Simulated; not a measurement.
# Run report: CuB₁₆P₁₆, nudged elastic band (part 3 of 3)

Continued. System: CuB₁₆P₁₆ (defect cell, 33 atoms in the cell). Method: DFT PBE, scalar-relativistic, plane waves, PAW, no spin polarisation; cutoff 420 eV, 2×2×2 k-mesh, Gaussian smearing of 0.02 eV. The structure derives from a Materials Project entry. It belongs to a series of runs on one base structure; here: climbing-image band for the jump of Cu by 2.65 A.

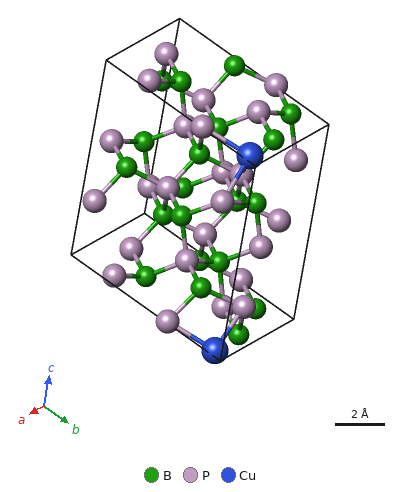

**Figure 1.** The starting structure (ball-and-stick view of the cell of the calculation, seen slightly off an axis).

### The last band as extended XYZ (Å, eV, eV/Å)
```
33
Lattice="-4.7996 -2.7711 -5.3056 4.7996 2.7711 -5.3056 3.1997 -5.5421 5.3056" Properties=species:S:1:pos:R:3:forces:R:3 image=0 energy=-21219.03862
B     1.5952   -4.6120    2.6240   -0.0011   0.0016   0.0001
B     0.0033   -1.8546   -2.6819    0.0002  -0.0012   0.0007
B     3.2000   -1.7944   -2.6391    0.0003  -0.0035   0.0007
B    -1.5538   -4.6449   -2.6390   -0.0022   0.0010   0.0024
B     4.7477   -4.6485    2.6498    0.0021   0.0024   0.0001
B     4.8094   -4.6128   -2.6465   -0.0008   0.0002   0.0011
B     1.5950   -4.6053   -2.6306    0.0002  -0.0001   0.0014
B     0.0088   -1.8578   -7.9365    0.0000  -0.0007   0.0027
B     0.0068   -3.7063    0.0069   -0.0003   0.0010  -0.0017
B    -1.5712   -0.9070   -5.3044    0.0029   0.0016  -0.0023
B     1.5992   -0.9250   -5.3044   -0.0001  -0.0003  -0.0006
B     1.6575   -0.9558   -0.0246   -0.0092   0.0065   0.0082
B     3.1983   -3.6946    0.0014   -0.0003  -0.0009  -0.0015
B     3.2007   -3.6293   -5.3297    0.0013  -0.0081   0.0046
B    -0.0066   -3.6829   -5.2988    0.0005  -0.0006  -0.0012
B     3.1434    1.8152   -5.3470    0.0043   0.0006   0.0003
P     6.3470   -1.8133   -0.7161    0.0046  -0.0008  -0.0071
P     0.0031   -1.9100   -0.7165    0.0015   0.0071  -0.0022
P     3.2256   -1.8581   -0.6640   -0.0015  -0.0010  -0.0026
P     3.2034   -1.8198   -5.9695   -0.0020  -0.0034  -0.0024
P     0.0496   -7.3609   -0.6956   -0.0059  -0.0027  -0.0037
P     4.7626   -4.6398   -0.6676    0.0008   0.0002   0.0002
P     1.6046   -4.6117   -0.6521   -0.0005   0.0005  -0.0022
P     0.0079   -1.8464   -5.9579    0.0030  -0.0015  -0.0014
P     4.8031   -0.9111   -3.3186   -0.0005  -0.0007   0.0019
P    -1.5913   -0.9188   -3.3185   -0.0013   0.0015   0.0026
P     1.5950   -0.9272   -3.3230    0.0010  -0.0007   0.0029
P    -3.1422   -3.7225   -3.2732    0.0047  -0.0027  -0.0002
P     3.1943   -3.6974    1.9827   -0.0003   0.0019   0.0031
P     3.2043   -3.6315   -3.2733    0.0032   0.0075  -0.0001
P     0.0124   -3.6979   -3.3186   -0.0001  -0.0004   0.0007
P    -1.6462   -0.9499   -8.5747   -0.0044  -0.0066   0.0013
Cu   -0.0072   -0.0052   -9.8746    0.0000   0.0021  -0.0056
33
Lattice="-4.7996 -2.7711 -5.3056 4.7996 2.7711 -5.3056 3.1997 -5.5421 5.3056" Properties=species:S:1:pos:R:3:forces:R:3 image=1 energy=-21218.86165
B     1.5916   -4.6055    2.6301    0.0105  -0.0128  -0.0263
B     0.0071   -1.8610   -2.6756   -0.0058   0.0154  -0.0263
B     3.1994   -1.8229   -2.6404    0.0026   0.0211  -0.0214
B    -1.5788   -4.6310   -2.6404    0.0196  -0.0082  -0.0214
B     4.7829   -4.6281    2.6482   -0.0372  -0.0215  -0.0158
B     4.7988   -4.6189   -2.6585    0.0060   0.0035  -0.0069
B     1.5981   -4.6122   -2.6457   -0.0084   0.0069  -0.0035
B     0.0045   -1.8521   -7.9513    0.0018  -0.0107  -0.0035
B     0.0071   -3.7402    0.0154    0.0055   0.0499  -0.0308
B    -1.5356   -0.8866   -5.2843   -0.0455  -0.0263  -0.0413
B     1.5993   -0.9261   -5.2964   -0.0083  -0.0006  -0.0203
B     1.6907   -0.9775    0.0034    0.0015   0.0137  -0.0678
B     3.1973   -3.6941    0.0093   -0.0046  -0.0068  -0.0203
B     3.1985   -3.5892   -5.3022    0.0128  -0.0055  -0.0677
B    -0.0358   -3.6659   -5.2902    0.0461  -0.0202  -0.0308
B     3.0991    1.7893   -5.3281    0.0114   0.0063  -0.0554
P     6.2900   -1.7840   -0.7273    0.0801  -0.0406  -0.0053
P     0.0001   -1.9739   -0.7273    0.0049   0.0895  -0.0053
P     3.2256   -1.8673   -0.6674    0.0192  -0.0109  -0.0114
P     3.1954   -1.8151   -5.9731    0.0002   0.0220  -0.0114
P     0.1125   -7.3246   -0.7060   -0.0884  -0.0511  -0.0060
P     4.7453   -4.6498   -0.6752   -0.0140  -0.0080  -0.0118
P     1.6140   -4.6112   -0.6579   -0.0153  -0.0034  -0.0066
P     0.0133   -1.8388   -5.9635   -0.0106  -0.0116  -0.0066
P     4.7960   -0.9179   -3.3166    0.0125   0.0032  -0.0149
P    -1.5882   -0.9170   -3.3013   -0.0036  -0.0021  -0.0332
P     1.6020   -0.9243   -3.3113   -0.0008   0.0021  -0.0180
P    -3.1734   -3.7096   -3.2946    0.0204  -0.0017   0.0012
P     3.2003   -3.6926    1.9943    0.0014  -0.0017  -0.0179
P     3.2000   -3.6645   -3.2947    0.0087   0.0185   0.0011
P     0.0032   -3.7007   -3.3166    0.0090   0.0093  -0.0149
P    -1.6134   -0.9315   -8.6093   -0.0236  -0.0136   0.0204
Cu   -0.0085   -0.0050  -10.3191   -0.0082  -0.0041   0.6002
33
Lattice="-4.7996 -2.7711 -5.3056 4.7996 2.7711 -5.3056 3.1997 -5.5421 5.3056" Properties=species:S:1:pos:R:3:forces:R:3 image=2 energy=-21218.45251
B     1.5832   -4.5969    2.6355    0.0149   0.0045  -0.0212
B     0.0103   -1.8726   -2.6701    0.0113   0.0107  -0.0212
B     3.1976   -1.8389   -2.6378    0.0246   0.0189   0.0088
B    -1.5936   -4.6245   -2.6378    0.0285   0.0119   0.0088
B     4.8106   -4.6121    2.6460   -0.0109  -0.0062   0.0010
B     4.7951   -4.6210   -2.6647    0.0110   0.0064   0.0144
B     1.6027   -4.6178   -2.6550   -0.0012   0.0068   0.0258
B     0.0019   -1.8452   -7.9606    0.0053  -0.0044   0.0258
B     0.0027   -3.7773    0.0256   -0.0156   0.0576   0.0013
B    -1.5023   -0.8673   -5.2655   -0.0563  -0.0325  -0.0012
B     1.6043   -0.9264   -5.2938   -0.0105  -0.0065   0.0072
B     1.6882   -0.9869    0.0383    0.0458  -0.0113  -0.0470
B     3.1996   -3.6896    0.0118   -0.0108  -0.0059   0.0073
B     3.1892   -3.5866   -5.2673    0.0131   0.0453  -0.0470
B    -0.0702   -3.6511   -5.2800    0.0421  -0.0424   0.0013
B     3.0915    1.7849   -5.2992   -0.0424  -0.0244  -0.0371
P     6.2320   -1.7552   -0.7367    0.0660  -0.0487  -0.1342
P    -0.0039   -2.0385   -0.7367   -0.0091   0.0816  -0.1341
P     3.2107   -1.8615   -0.6724    0.0415  -0.0121  -0.0239
P     3.1930   -1.8308   -5.9780    0.0102   0.0422  -0.0239
P     0.1749   -7.2885   -0.7135   -0.0515  -0.0297  -0.1250
P     4.7528   -4.6455   -0.6815   -0.0337  -0.0195  -0.0330
P     1.6271   -4.6090   -0.6680    0.0075   0.0026  -0.0348
P     0.0218   -1.8286   -5.9736    0.0060   0.0053  -0.0347
P     4.7850   -0.9217   -3.3205   -0.0158  -0.0080  -0.0560
P    -1.5873   -0.9164   -3.2930   -0.0134  -0.0078  -0.0798
P     1.6019   -0.9251   -3.3121   -0.0121   0.0076  -0.0501
P    -3.1887   -3.7079   -3.3079    0.0097  -0.0060  -0.0157
P     3.1996   -3.6923    1.9936    0.0006  -0.0144  -0.0501
P     3.1939   -3.6786   -3.3079   -0.0003   0.0113  -0.0157
P    -0.0056   -3.7084   -3.3205   -0.0148  -0.0097  -0.0560
P    -1.5985   -0.9229   -8.6371   -0.0364  -0.0211  -0.0175
Cu   -0.0023   -0.0013  -10.7749   -0.0034  -0.0022   0.9570
33
Lattice="-4.7996 -2.7711 -5.3056 4.7996 2.7711 -5.3056 3.1997 -5.5421 5.3056" Properties=species:S:1:pos:R:3:forces:R:3 image=3 energy=-21218.17105
B     1.5769   -4.5961    2.6445    0.0006  -0.0006   0.0008
B     0.0078   -1.8784   -2.6612   -0.0002   0.0008   0.0007
B     3.1927   -1.8482   -2.6486    0.0002   0.0000   0.0002
B    -1.6041   -4.6242   -2.6486    0.0001   0.0002   0.0002
B     4.8220   -4.6055    2.6426    0.0000   0.0000  -0.0002
B     4.7905   -4.6237   -2.6737   -0.0002  -0.0001  -0.0005
B     1.6033   -4.6212   -2.6691    0.0002  -0.0006   0.0013
B    -0.0007   -1.8430   -7.9747   -0.0005   0.0005   0.0013
B     0.0066   -3.8123    0.0269   -0.0007  -0.0015   0.0001
B    -1.4750   -0.8516   -5.2592   -0.0013  -0.0008   0.0021
B     1.6087   -0.9246   -5.3008    0.0004   0.0004  -0.0001
B     1.6589   -0.9751    0.0284   -0.0050  -0.0086  -0.0015
B     3.2033   -3.6866    0.0048    0.0006   0.0001  -0.0001
B     3.1847   -3.6180   -5.2772   -0.0098  -0.0001  -0.0016
B    -0.0985   -3.6302   -5.2787   -0.0017   0.0001   0.0001
B     3.1189    1.8007   -5.3073    0.0032   0.0017  -0.0020
P     6.2016   -1.7372   -0.6994    0.0011  -0.0018   0.0015
P    -0.0035   -2.0739   -0.6994   -0.0012   0.0019   0.0016
P     3.1916   -1.8604   -0.6703    0.0008   0.0018  -0.0005
P     3.1844   -1.8479   -5.9759    0.0020  -0.0001  -0.0005
P     0.1971   -7.2757   -0.6812   -0.0005  -0.0002  -0.0045
P     4.7636   -4.6392   -0.6792   -0.0015  -0.0008   0.0001
P     1.6330   -4.6106   -0.6719    0.0002   0.0001  -0.0011
P     0.0233   -1.8225   -5.9776    0.0002   0.0001  -0.0011
P     4.7838   -0.9252   -3.3170   -0.0006   0.0000   0.0002
P    -1.5854   -0.9153   -3.2833    0.0003   0.0002   0.0004
P     1.6054   -0.9258   -3.3105   -0.0001   0.0004  -0.0002
P    -3.1921   -3.7041   -3.3145    0.0005   0.0009  -0.0002
P     3.2006   -3.6889    1.9951    0.0003  -0.0003  -0.0002
P     3.1955   -3.6834   -3.3145    0.0010   0.0000  -0.0002
P    -0.0092   -3.7077   -3.3170   -0.0003  -0.0005   0.0002
P    -1.5890   -0.9174   -8.6467   -0.0004  -0.0002  -0.0003
Cu   -0.0006   -0.0004  -11.2428    0.0122   0.0070   0.0040
33
Lattice="-4.7996 -2.7711 -5.3056 4.7996 2.7711 -5.3056 3.1997 -5.5421 5.3056" Properties=species:S:1:pos:R:3:forces:R:3 image=4 energy=-21218.37278
B     1.5798   -4.6000    2.6558    0.0051  -0.0059   0.0435
B     0.0060   -1.8739   -2.6498   -0.0025   0.0074   0.0435
B     3.1933   -1.8538   -2.6562    0.0022  -0.0096   0.0109
B    -1.6087   -4.6208   -2.6562   -0.0072   0.0067   0.0109
B     4.8241   -4.6043    2.6404    0.0057   0.0033   0.0169
B     4.7893   -4.6244   -2.6738   -0.0017  -0.0010   0.0239
B     1.6010   -4.6215   -2.6709   -0.0022  -0.0004   0.0216
B    -0.0021   -1.8449   -7.9765   -0.0014  -0.0017   0.0216
B     0.0061   -3.8183    0.0268    0.0009  -0.0135   0.0227
B    -1.4766   -0.8525   -5.2674   -0.0002  -0.0001   0.0082
B     1.6123   -0.9254   -5.3131    0.0077  -0.0001   0.0030
B     1.6229   -0.9555    0.0144   -0.0686   0.0372  -0.0048
B     3.2045   -3.6832   -0.0074    0.0037   0.0068   0.0030
B     3.1837   -3.6589   -5.2912   -0.0021  -0.0780  -0.0048
B    -0.1039   -3.6276   -5.2788   -0.0113   0.0075   0.0227
B     3.1549    1.8215   -5.3133    0.0707   0.0408   0.0098
P     6.2199   -1.7525   -0.6487    0.0373  -0.0305   0.1222
P    -0.0076   -2.0503   -0.6488   -0.0079   0.0476   0.1222
P     3.1807   -1.8532   -0.6736   -0.0182   0.0136   0.0185
P     3.1852   -1.8609   -5.9792    0.0027  -0.0226   0.0185
P     0.1741   -7.2890   -0.6424   -0.0445  -0.0255   0.1008
P     4.7773   -4.6313   -0.6798    0.0248   0.0143   0.0238
P     1.6307   -4.6106   -0.6772   -0.0038   0.0017   0.0144
P     0.0222   -1.8246   -5.9829   -0.0004  -0.0042   0.0144
P     4.7844   -0.9295   -3.3145    0.0026  -0.0082   0.0309
P    -1.5906   -0.9183   -3.2943   -0.0076  -0.0044   0.0046
P     1.6112   -0.9296   -3.3256    0.0123  -0.0053  -0.0038
P    -3.2014   -3.6993   -3.3237   -0.0154   0.0098   0.0090
P     3.2003   -3.6820    1.9800    0.0015   0.0133  -0.0039
P     3.1949   -3.6939   -3.3237    0.0008  -0.0183   0.0091
P    -0.0126   -3.7050   -3.3145   -0.0058   0.0064   0.0309
P    -1.5819   -0.9133   -8.6502    0.0121   0.0070   0.0211
Cu    0.0011    0.0007  -11.6836    0.0107   0.0059  -0.7856
33
Lattice="-4.7996 -2.7711 -5.3056 4.7996 2.7711 -5.3056 3.1997 -5.5421 5.3056" Properties=species:S:1:pos:R:3:forces:R:3 image=5 energy=-21218.82152
B     1.5736   -4.5994    2.6493   -0.0135   0.0030   0.0138
B     0.0034   -1.8796   -2.6563   -0.0042  -0.0131   0.0137
B     3.1966   -1.8564   -2.6565    0.0078  -0.0046   0.0263
B    -1.6093   -4.6167   -2.6565   -0.0001   0.0090   0.0263
B     4.8272   -4.6025    2.6302    0.0090   0.0052   0.0050
B     4.7851   -4.6268   -2.6690   -0.0080  -0.0046   0.0369
B     1.5991   -4.6203   -2.6665   -0.0018   0.0027   0.0364
B    -0.0020   -1.8471   -7.9721    0.0015  -0.0029   0.0364
B     0.0051   -3.7950    0.0213   -0.0002   0.0460   0.0157
B    -1.5009   -0.8666   -5.2874   -0.0469  -0.0271  -0.0132
B     1.6113   -0.9270   -5.3275   -0.0010  -0.0021  -0.0013
B     1.6057   -0.9426    0.0122   -0.0345   0.0281   0.0207
B     3.2026   -3.6832   -0.0219   -0.0023   0.0002  -0.0013
B     3.1863   -3.6803   -5.2934    0.0071  -0.0439   0.0207
B    -0.0843   -3.6402   -5.2843    0.0397  -0.0231   0.0158
B     3.1761    1.8337   -5.3092    0.0449   0.0260   0.0339
P     6.2760   -1.7862   -0.6122    0.1157  -0.0690   0.1021
P    -0.0087   -1.9848   -0.6123   -0.0020   0.1350   0.1021
P     3.1798   -1.8470   -0.6731   -0.0002   0.0133   0.0280
P     3.1901   -1.8649   -5.9787    0.0114  -0.0068   0.0280
P     0.1148   -7.3232   -0.6094   -0.1215  -0.0699   0.0957
P     4.7861   -4.6262   -0.6780    0.0191   0.0110   0.0310
P     1.6219   -4.6115   -0.6790   -0.0170  -0.0005   0.0233
P     0.0171   -1.8317   -5.9846   -0.0089  -0.0145   0.0234
P     4.7837   -0.9278   -3.3131    0.0004   0.0033   0.0307
P    -1.6079   -0.9283   -3.3184   -0.0337  -0.0194  -0.0226
P     1.6242   -0.9388   -3.3475    0.0277  -0.0177  -0.0179
P    -3.2050   -3.6990   -3.3195   -0.0060   0.0016   0.0371
P     3.1988   -3.6661    1.9581   -0.0015   0.0329  -0.0180
P     3.1935   -3.6972   -3.3195   -0.0016  -0.0060   0.0371
P    -0.0116   -3.7064   -3.3131    0.0030  -0.0013   0.0307
P    -1.5782   -0.9112   -8.6389    0.0073   0.0042   0.0522
Cu    0.0033    0.0021  -12.1154    0.0104   0.0051  -0.8486
33
Lattice="-4.7996 -2.7711 -5.3056 4.7996 2.7711 -5.3056 3.1997 -5.5421 5.3056" Properties=species:S:1:pos:R:3:forces:R:3 image=6 energy=-21219.03862
B     1.5422   -4.5863    2.6282    0.0092  -0.0065   0.0082
B    -0.0009   -1.9128   -2.6769   -0.0013   0.0081   0.0046
B     3.2063   -1.8592   -2.6460   -0.0005   0.0006  -0.0012
B    -1.6067   -4.6069   -2.6459    0.0003  -0.0010  -0.0017
B     4.8560   -4.5862    2.6114   -0.0043  -0.0006   0.0003
B     4.7709   -4.6351   -2.6516   -0.0029  -0.0016  -0.0023
B     1.6005   -4.6171   -2.6515    0.0001   0.0003  -0.0006
B     0.0014   -1.8475   -7.9570    0.0003   0.0009  -0.0015
B    -0.0002   -3.7477    0.0137   -0.0003   0.0035   0.0007
B    -1.5480   -0.8936   -5.3086   -0.0021  -0.0024   0.0001
B     1.6045   -0.9301   -5.3344    0.0011  -0.0016   0.0001
B     1.6048   -0.9368    0.0222   -0.0002   0.0001   0.0014
B     3.1965   -3.6875   -0.0290   -0.0002   0.0012   0.0007
B     3.1910   -3.6843   -5.2837    0.0000   0.0007   0.0027
B    -0.0461   -3.6683   -5.2918    0.0022  -0.0010   0.0024
B     3.1899    1.8418   -5.2993    0.0008  -0.0002   0.0011
P     6.3420   -1.8196   -0.6204   -0.0047   0.0027  -0.0002
P    -0.0045   -1.9106   -0.6205   -0.0032  -0.0075  -0.0001
P     3.1873   -1.8442   -0.6658    0.0001   0.0004   0.0007
P     3.1963   -1.8599   -5.9714    0.0005   0.0007   0.0019
P     0.0463   -7.3632   -0.6163    0.0044   0.0066   0.0013
P     4.7910   -4.6234   -0.6657    0.0013  -0.0015   0.0026
P     1.6047   -4.6149   -0.6702   -0.0010   0.0007   0.0029
P     0.0055   -1.8448   -5.9757    0.0003  -0.0019   0.0031
P     4.7737   -0.9130   -3.3168    0.0015   0.0010  -0.0026
P    -1.6495   -0.9523   -3.3484    0.0059   0.0027  -0.0037
P     1.6524   -0.9577   -3.3689   -0.0046   0.0008  -0.0071
P    -3.2045   -3.7014   -3.3049    0.0005  -0.0005  -0.0022
P     3.1966   -3.6321    1.9363   -0.0015  -0.0071  -0.0023
P     3.1918   -3.6957   -3.3051   -0.0030   0.0015  -0.0014
P    -0.0036   -3.7223   -3.3167    0.0020   0.0034  -0.0024
P    -1.5629   -0.9024   -8.6260   -0.0008  -0.0002   0.0002
Cu    0.0072    0.0052  -12.5274    0.0000  -0.0021  -0.0056
```

### Key numbers

| quantity | value |
| --- | --- |
| outcome | converged |
| barrier, forward | 0.868 eV |
| barrier, backward | 0.868 eV |
| electrons treated | 147 |
| wall time | 4.9 min (CPU time 13 min) |
| peak memory | 2 GiB |

### Notes

The k-point mesh is coarse for a cell of this size, so the results may not be converged. The order of the saddle point was not checked.

Hardware: 4 threads of Arm Neoverse V1. The host was shared, and the program was a development build.
